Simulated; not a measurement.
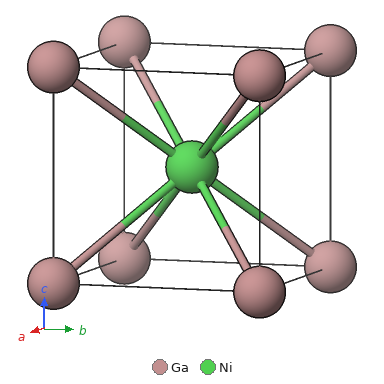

System: GaNi, space group Pm-3m (No. 221). The picture shows the cell.

Starting cell:
```xyz
2
Lattice="2.9181 0.0000 0.0000 0.0000 2.9181 0.0000 0.0000 0.0000 2.9181" Properties=species:S:1:pos:R:3 pbc="T T T"
Ga    0.0000    0.0000    0.0000
Ni    1.4590    1.4590    1.4590
```

One of the inputs:
```
crystal:
  lattice:
    - [2.9180980966, 0.0, 0.0]
    - [0.0, 2.9180980966, 0.0]
    - [0.1750858858, 0.0, 2.9180980966]
  atoms:
    - { symbol: Ga, position: [0.0, 0.0, 0.0] }
    - { symbol: Ni, position: [0.5, 0.5, 0.5] }
basis:
  ecutwfc: 420
kpoints:
  mp_grid: { grid: [14, 14, 14] }
hamiltonian:
  xc: pbe
scf:
  occupations: { method: gaussian, width: 0.1 }
output:
  forces: true
  stress: true
  eigenvalues: true
```

Calculation: energy, stress and cell of a relaxed crystal along a series of strains, atoms and what the cell freedom names relaxed within the symmetry; plane waves with PAW datasets, Γ-centred k mesh; energies extrapolated to zero smearing. Level: PBE, no spin polarisation.

- wave cutoff: 420 eV
- k mesh: 14×14×14
- occupations: Gaussian
- smearing width: 0.1 eV
- strain kind: shear ca
- cell freedom: cell held, c moved along a by strain times its height

What does the calculation give for the energy change against strain? The strain takes the values 0, 2, 4, 6, 8, 12 %.

The energy change rises from 0.00 meV/atom at strain 0 % to 42.98 meV/atom at 12 %. The solid is metallic at every point.

```json
{"strain (%)": "0", "energy change (meV/atom)": "0.00"}
{"strain (%)": "2", "energy change (meV/atom)": "1.08"}
{"strain (%)": "4", "energy change (meV/atom)": "4.52"}
{"strain (%)": "6", "energy change (meV/atom)": "10.52"}
{"strain (%)": "8", "energy change (meV/atom)": "19.06"}
{"strain (%)": "12", "energy change (meV/atom)": "42.98"}
```

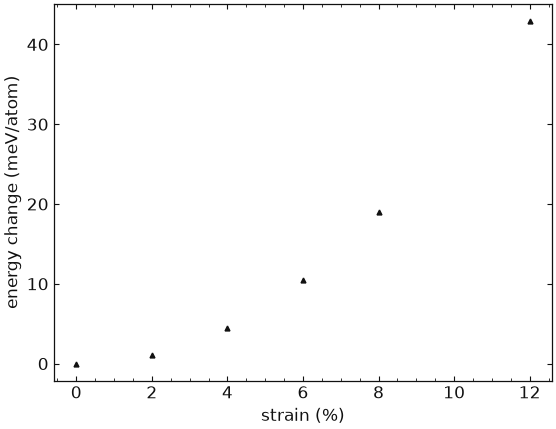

Keep in mind: no spin polarisation, a magnetic state may lie lower.

Cost: 6 timed runs behind this (PBE single point; inputs of 2 atoms) took 2.1 to 8.8 s of wall time each (median 8.5 s), on one thread (processor not recorded). The program was a development build.
